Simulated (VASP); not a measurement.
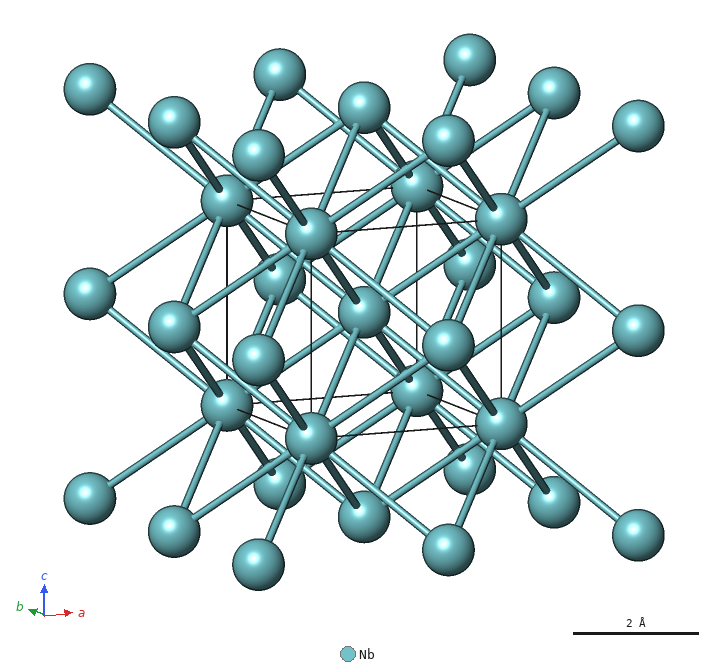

Nb, body-centred cubic (W type), space group Im-3m (No. 229), a = 3.328 Å, b = 3.328 Å, c = 3.328 Å, α = 90.00°, β = 90.00°, γ = 90.00°. The image is a ball-and-stick drawing of a crystal, viewed slightly off an axis. Thin lines show the conventional unit cell, with boundary atoms drawn in all their periodic places. Bonded neighbours in the next cells are drawn too. This one geometry was run with four functionals. The cell is a structure as deposited in the Crystallography Open Database.

Alike in all runs: VASP 6.6.1; VASP's PAW PBE potentials, release 64 (Nb_sv); cutoff 520 eV; k mesh 11 × 11 × 11 on the run's cell of 1 atom; occupations fermi-dirac, width 0.05 eV; no spin polarisation; no spin-orbit coupling. All runs are metallic.

```tsv
level	pressure (GPa)
TPSS	-4.4
SCAN	?
r2SCAN	-3.6
PBEsol	-8.1
```

> Fill in the row of SCAN.

Pressure -4.8 GPa. That is between PBEsol and TPSS in pressure.

> Order the levels by the equilibrium volume that these pressures point to, smallest first.

PBEsol (-8.1 GPa), SCAN (-4.8 GPa), TPSS (-4.4 GPa), r2SCAN (-3.6 GPa). A higher pressure at one volume points to a larger equilibrium volume, as long as the bulk moduli are alike; rows a few tenths of a GPa apart can't be told apart.

Caveat: rows whose functional differs from that of their potentials carry a shift in pressure and volume, which can reorder them.

Wall time of the runs: PBEsol single point, 4.8 s; r2SCAN band structure, 64 s; TPSS band structure, 76 s; SCAN band structure, 81 s. They ran on one MPI rank of Intel Xeon 6975P-C (Granite Rapids) or Intel Xeon Platinum 8375C (Ice Lake). Launch command: `mpirun -np 1 vasp_std > vasp.out`. This isn't a like-for-like benchmark. The hosts were shared with other jobs.
